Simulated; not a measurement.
**Ta2N: geometry relaxation (part 1 of 2)**

The run: geometry relaxation of Ta2N (P-3m1, 3 atoms in the cell). Method and program: DFT PBEsol, scalar-relativistic, plane waves, PAW, no spin polarisation.

The structure derives from a Materials Project entry. Figures and captions count atoms from 1; the log counts them from 0 in places.

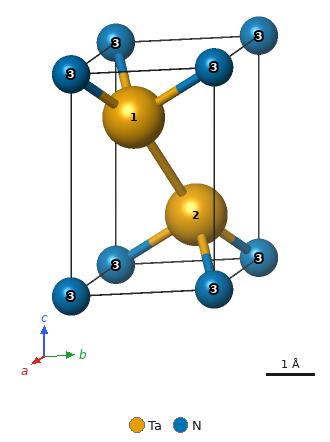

Figure 1. The input geometry (ball-and-stick view of the cell of the calculation, seen slightly off an axis; atoms are numbered from 1 in the order of the input). An atom can appear more than once, as a periodic image.

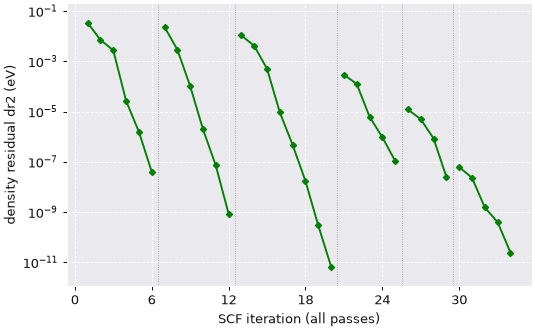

Figure 2. Convergence of the self-consistent field: density residual dr2 against the SCF iteration. The dotted lines part the SCF passes of the relaxation: geometry steps, rejected trials and re-solves on a re-selected basis. The 6 passes take 4 to 8 iterations each, 34 in all.

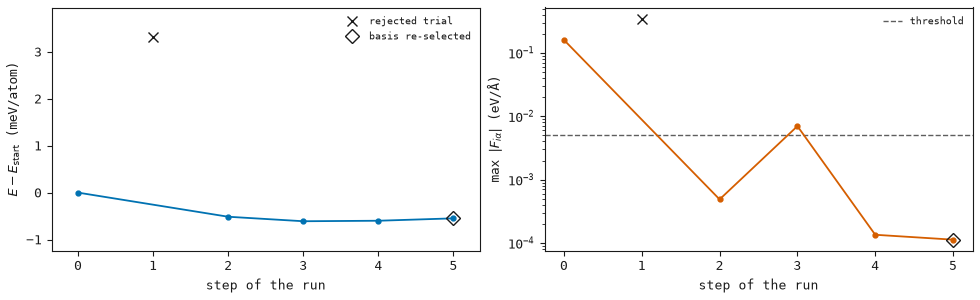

Figure 3. Progress of the relaxation, step by step (the first geometry is step 0 here and step 1 in the log). After 4 geometry steps the energy has fallen by 0.6 meV per atom. The largest force component goes from 0.16 to 0.00011 eV/Å. The pressure goes from −0.17 to −0.01 GPa. The line search rejected the trial step at point 1 (counted from 0) and went back. The largest moves relative to the cell, 0.009 Å, are those of Ta1 and Ta2. N stays in place. A last SCF at the same geometry on a re-selected plane-wave basis shifts the energy by +0.1 meV per atom. (Atoms are counted from 1 in the order of the input.)

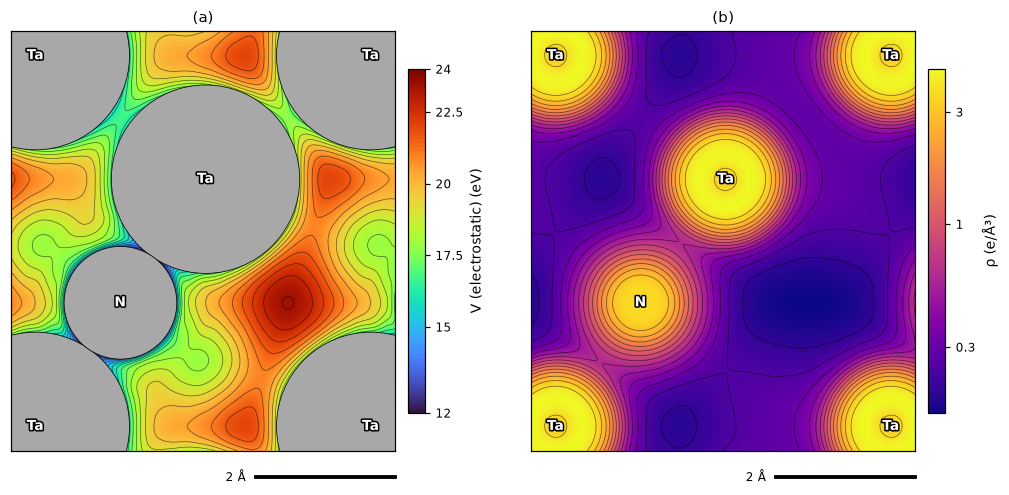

Figure 4. (a) electrostatic potential energy of an electron; (b) valence pseudo-density on the (110) plane of the conventional cell. Grey discs, where drawn, cover atomic cores. Ta–N (2.16 Å): ρ at the midpoint is about 0.62 e/Å³. Ta–Ta (2.97 Å): ρ at the midpoint is about 0.28 e/Å³. Ta–Ta (3.03 Å): ρ is about 0.26 e/Å³ halfway. Away from the nuclei the density in this plane falls to 0.16 e/Å³ at its lowest. Outside the cores the potential energy rises away from the atoms and is highest about 2.1 Å from the nearest atoms; outside the discs it spans about 11 eV, and its zero is arbitrary. The plotted fields are those of the smooth pseudo-waves, so they aren't physical inside the PAW spheres.

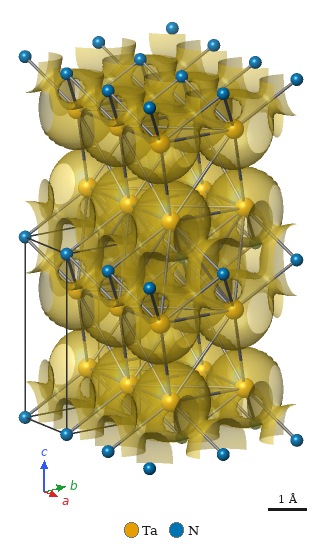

Figure 5. Isosurface of the valence charge density (pseudo) at 0.5 e/Å³ (yellow), seen slightly off an axis. Sticks mark near contacts. The outline is the cell set on symmetry axes. At this value the density is joined into sheets; it holds about 75 % of the electrons treated as valence (semicore included). It is pinched off along the Ta–Ta (2.97 Å), Ta–Ta (3.02 Å) and Ta–Ta (3.08 Å) contacts. On the grid the lowest density along these lines, outside the cores, is 0.61 e/Å³ (Ta–N, 2.16 Å), 0.28 e/Å³ (Ta–Ta, 2.97 Å), 0.26 e/Å³ (Ta–Ta, 3.02 Å) and 0.25 e/Å³ (Ta–Ta, 3.08 Å).

The input that produced these results follows, with the program's output.

**Input file**
```yaml
crystal:
  lattice:
    - [3.0862152091, 0.0, 0.0]
    - [-1.5431076046, 2.6727407726, 0.0]
    - [0.0, 0.0, 4.8104329374]
  atoms:
    - { symbol: Ta, position: [0.6666666667, 0.3333333333, 0.7481557793] }
    - { symbol: Ta, position: [0.3333333333, 0.6666666667, 0.2518442207] }
    - { symbol: "N", position: [0.0, 0.0, 0.0] }
basis:
  ecutwfc: 420
kpoints:
  mp_grid: { grid: [18, 18, 10] }
hamiltonian:
  xc: pbesol
scf:
  occupations: { method: gaussian, width: 0.1 }
output:
  forces: true
  stress: true
  eigenvalues: true
  write_density: true
  write_potential: true
  elf: true
  volumetric_format: npy
relax:
  adjacent_minimum: "off"
  f_tol: 0.005
  max_steps: 80
  cell: { stress_tol: 0.05 }
```

Run as:
```bash
dft run input.yaml --threads 2 --pin off --max-ram 5120MiB --backend cpu --events-out ev --progress --plain --runs-dir out
```

**The program's output**
```
Engine: dft, aarch64-unknown-linux-gnu
Pseudopotentials: kind: paw
Pseudopotential: Ta, paw, valence charge 13, recommended cutoff 420 eV (normal), Ta.paw
Pseudopotential: N, paw, valence charge 5, recommended cutoff 420 eV (normal), N.paw
Functional definition: PBEsol
  exchange = pbesol_x
  correlation = pbesol_c
Crystal: 3 atoms, lattice volume = 39.680 Å³
Basis set: ecut = 420 eV, 761 PW (Γ), exchange–correlation on 48×48×72 points (8 copies of the dense FFT grid, shifted against one another)
Bands: 20, of which v1, the nominal top of the filled ones, is band 16 counted from 1 (15 counted from 0)
Symmetry: 12 space group operations
Space group: P-3m1 (ITA 164), of the structure as read, at distance tolerance 3.4e-5 Å
k-points: 330 of 3240
Non-local potential: Ta, projectors of the file, l = 0: 3, l = 1: 2, l = 2: 2, l = 3: 1
Non-local potential: N, projectors of the file, l = 0: 2, l = 1: 2, l = 2: 1
PAW form: soft (Blöchl's): semilocal exchange-correlation on the pseudo side does not see the compensation charge
PAW frozen core: Ta, regenerated for the run's functional, and the local potential with it (the file was generated under x = pbe(κ = 0.804, μ = 0.2195149727645171), c = pbe(β = 0.06672455060314922))
PAW frozen core: N, regenerated for the run's functional, and the local potential with it (the file was generated under x = pbe(κ = 0.804, μ = 0.2195149727645171), c = pbe(β = 0.06672455060314922))
PAW one-centre angular grid: Ta, 590 points (default); XC on 64 Gauss nodes
PAW one-centre angular grid: N, 110 points (default); XC on 64 Gauss nodes
Initial density: superposition of atomic densities (neutral atoms: chi_scale 0, normalization atom), corrected by the library's trained network
Initial wavefunctions: pseudopotential atomic-orbital guess
Functional: x = pbesol(κ = 0.804, μ = 0.12345679012345678), c = pbesol(β = 0.046)
SCF iter   1: F=—  HF=-19994.299621 eV  |F-HF|=—  |Δ(HF+E_count)|=         —  Δρ=1.02e-2  dr2=3.43e-2  ethr=1.77e-3  ⟨swp⟩=5.4  Hψ=29455  notcnv=0
preconditioner: auto → Kerker (q_TF=auto, 2.618 Å⁻¹)  [metal: Δε(μ)=0.007 eV  Ē_g=8.527 eV  σ=0.100 eV  W_gap=0.04  n_scr=10 (ndim 8)  ℏωp=22.8 eV  f_vac=0.000  D(μ)=1.21/eV (n_scr^D=2)]
SCF iter   2: F=—  HF=-19994.292129 eV  |F-HF|=—  |Δ(HF+E_count)|=   7.49e-3  Δρ=3.76e-3  dr2=7.16e-3  ethr=1.11e-4  ⟨swp⟩=1.5  Hψ=9502  notcnv=0
SCF iter   3: F=—  HF=-19994.291099 eV  |F-HF|=—  |Δ(HF+E_count)|=   1.03e-3  Δρ=2.16e-3  dr2=2.78e-3  ethr=2.31e-5  ⟨swp⟩=1.0  Hψ=6494  notcnv=0
SCF iter   4: F=—  HF=-19994.290400 eV  |F-HF|=—  |Δ(HF+E_count)|=   7.00e-4  Δρ=2.47e-4  dr2=2.70e-5  ethr=8.95e-6  ⟨swp⟩=2.0  Hψ=7883  notcnv=0
SCF iter   5: F=—  HF=-19994.290395 eV  |F-HF|=—  |Δ(HF+E_count)|=   4.38e-6  Δρ=6.49e-5  dr2=1.58e-6  ethr=8.72e-8  ⟨swp⟩=2.0  Hψ=8995  notcnv=0
SCF iter   6: F=-19994.290395 eV  HF=-19994.290395 eV  |F-HF|=1.77e-8  |Δ(HF+E_count)|=   3.69e-7  Δρ=1.00e-5  dr2=4.08e-8  ethr=3.23e-10  ⟨swp⟩=8.9  Hψ=48977  notcnv=0
SCF 1 converged in 6 iterations: F = -19994.290395 eV  dr2 = 4.08e-8
  greatest PAW one-centre occupation: 1.000 electrons in one spin orbital (limit 2), on the Ta atom at site 1 (counted from 0), in its partial waves of l = 0
relax step   1: F+E_penalty+E_count = -19994.29039498 eV  Δ(F+E_penalty+E_count) = +0.000e0 eV  max|allowed force component| = 1.596e-1 eV/Å  Δτ_max = 0.0000 Å  P = -0.174 GPa  Ω = 39.680 Å³  (6 SCF iters, dr2 threshold 1.00e-7 eV, accepted)
Crystal: 3 atoms, lattice volume = 39.063 Å³
Basis set: ecut = 420 eV, 759 PW (Γ), exchange–correlation on 48×48×72 points (8 copies of the dense FFT grid, shifted against one another)
Initial density: handed on by an earlier stage of this run
Initial wavefunctions: those handed on with the density
iter 1 solved again at ethr=7.46e-5 eV; its pass at ethr=3.10e-3 eV (dr2=2.31e-2 eV) is discarded
SCF iter   1: F=—  HF=-19994.286276 eV  |F-HF|=—  |Δ(HF+E_count)|=         —  Δρ=4.18e-3  dr2=2.34e-2  ethr=7.46e-5  ⟨swp⟩=1.0  Hψ=40020  notcnv=0
preconditioner: auto → none  [metal: Δε(μ)=0.007 eV  Ē_g=8.572 eV  σ=0.100 eV  W_gap=0.04  n_scr=8 (ndim 8)  ℏωp=23.0 eV  f_vac=0.000  D(μ)=1.19/eV (n_scr^D=2)]
SCF iter   2: F=—  HF=-19994.281300 eV  |F-HF|=—  |Δ(HF+E_count)|=   4.98e-3  Δρ=1.73e-3  dr2=2.94e-3  ethr=7.46e-5  ⟨swp⟩=2.0  Hψ=9853  notcnv=0
SCF iter   3: F=—  HF=-19994.280462 eV  |F-HF|=—  |Δ(HF+E_count)|=   8.38e-4  Δρ=7.15e-4  dr2=1.05e-4  ethr=9.49e-6  ⟨swp⟩=2.0  Hψ=9596  notcnv=0
SCF iter   4: F=—  HF=-19994.280449 eV  |F-HF|=—  |Δ(HF+E_count)|=   1.33e-5  Δρ=1.31e-4  dr2=2.01e-6  ethr=3.40e-7  ⟨swp⟩=2.8  Hψ=11106  notcnv=0
iter 5 did not close the SCF: its close was put off for the readings that it lacked (scf_convergence_deferred on its scf_iter line)
SCF iter   5: F=-19994.280449 eV  HF=-19994.280449 eV  |F-HF|=8.41e-9  |Δ(HF+E_count)|=   2.59e-7  Δρ=2.58e-5  dr2=7.22e-8  ethr=6.50e-9  ⟨swp⟩=1.2  Hψ=7184  notcnv=0
SCF iter   6: F=-19994.280449 eV  HF=-19994.280449 eV  |F-HF|=4.58e-10  |Δ(HF+E_count)|=   1.28e-8  Δρ=1.96e-6  dr2=8.69e-10  ethr=2.33e-10  ⟨swp⟩=6.4  Hψ=40360  notcnv=0
SCF 2 converged in 6 iterations: F = -19994.280449 eV  dr2 = 8.69e-10
relax step   2: F+E_penalty+E_count = -19994.28044924 eV  Δ(F+E_penalty+E_count) = +9.946e-3 eV  max|allowed force component| = 3.473e-1 eV/Å  Δτ_max = 0.0231 Å  P = +3.547 GPa  Ω = 39.063 Å³  energy of the carried Pulay correction = +1.146e-3 eV  (6 SCF iters, dr2 threshold 3.00e-7 eV, rejected (line search))
Crystal: 3 atoms, lattice volume = 39.633 Å³
iter 1 solved again at ethr=3.51e-5 eV; its pass at ethr=3.10e-3 eV (dr2=1.09e-2 eV) is discarded
SCF iter   1: F=—  HF=-19994.294608 eV  |F-HF|=—  |Δ(HF+E_count)|=         —  Δρ=2.84e-3  dr2=1.08e-2  ethr=3.51e-5  ⟨swp⟩=1.3  Hψ=39051  notcnv=0
preconditioner: auto → Kerker (q_TF=auto, 2.619 Å⁻¹)  [metal: Δε(μ)=0.007 eV  Ē_g=8.568 eV  σ=0.100 eV  W_gap=0.04  n_scr=10 (ndim 8)  ℏωp=22.8 eV  f_vac=0.000  D(μ)=1.27/eV (n_scr^D=8)]
SCF iter   2: F=—  HF=-19994.293117 eV  |F-HF|=—  |Δ(HF+E_count)|=   1.49e-3  Δρ=1.73e-3  dr2=4.14e-3  ethr=3.48e-5  ⟨swp⟩=1.0  Hψ=6600  notcnv=0
SCF iter   3: F=—  HF=-19994.292045 eV  |F-HF|=—  |Δ(HF+E_count)|=   1.07e-3  Δρ=7.76e-4  dr2=5.09e-4  ethr=1.33e-5  ⟨swp⟩=2.1  Hψ=8777  notcnv=0
SCF iter   4: F=—  HF=-19994.291938 eV  |F-HF|=—  |Δ(HF+E_count)|=   1.07e-4  Δρ=1.76e-4  dr2=9.30e-6  ethr=1.64e-6  ⟨swp⟩=2.0  Hψ=9029  notcnv=0
SCF iter   5: F=—  HF=-19994.291937 eV  |F-HF|=—  |Δ(HF+E_count)|=   9.84e-7  Δρ=2.85e-5  dr2=4.75e-7  ethr=3.00e-8  ⟨swp⟩=2.0  Hψ=8884  notcnv=0
SCF iter   6: F=—  HF=-19994.291937 eV  |F-HF|=—  |Δ(HF+E_count)|=   5.48e-7  Δρ=6.00e-6  dr2=1.73e-8  ethr=1.53e-9  ⟨swp⟩=2.2  Hψ=9203  notcnv=0
SCF iter   7: F=—  HF=-19994.291937 eV  |F-HF|=—  |Δ(HF+E_count)|=   5.16e-9  Δρ=9.52e-7  dr2=2.95e-10  ethr=5.57e-11  ⟨swp⟩=2.0  Hψ=8566  notcnv=0
SCF iter   8: F=-19994.291937 eV  HF=-19994.291937 eV  |F-HF|=1.46e-11  |Δ(HF+E_count)|=  7.28e-11  Δρ=1.37e-7  dr2=6.85e-12  ethr=1.00e-12  ⟨swp⟩=6.1  Hψ=30889  notcnv=0
SCF 3 converged in 8 iterations: F = -19994.291937 eV  dr2 = 6.85e-12
relax step   3: F+E_penalty+E_count = -19994.29193736 eV  Δ(F+E_penalty+E_count) = -1.542e-3 eV  max|allowed force component| = 4.878e-4 eV/Å  Δτ_max = 0.0078 Å  P = -0.251 GPa  Ω = 39.633 Å³  energy of the carried Pulay correction = +8.684e-5 eV  (8 SCF iters, accepted)
Crystal: 3 atoms, lattice volume = 39.538 Å³
iter 1 solved again at ethr=8.80e-7 eV; its pass at ethr=3.10e-3 eV (dr2=2.73e-4 eV) is discarded
```
